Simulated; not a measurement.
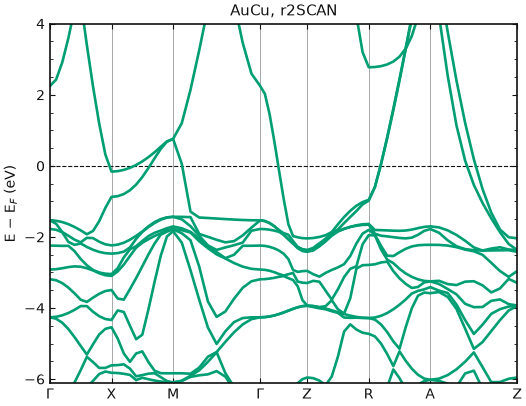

Describe the figure.

Band structure of AuCu, space group P4/mmm, 2 atoms in the cell (a = 2.811 Å, c = 3.685 Å (tetragonal axes)). r2SCAN, all-electron LAPW, no spin polarisation, no spin-orbit coupling, 9×9×7 k mesh, Fermi-Dirac smearing of 0.05 eV. Energies are counted from the Fermi level. The path runs straight from each named point to the next.

A metal: 2 bands cross the Fermi level along this path. Bands cross the Fermi level on Γ–X, X–M, M–Γ, Γ–Z, R–A and A–Z, and not on Z–R.

Spin-orbit coupling is left out, which matters for Au. Bands are joined in order of energy, so crossings between the computed points show as kinks or gaps.

Cost: the r2SCAN band structure behind this (2 atoms in its input) needed 42 s on one thread of Arm Neoverse V1, with a peak memory of 0.49 GiB. The host was shared with other jobs. The program was a development build.
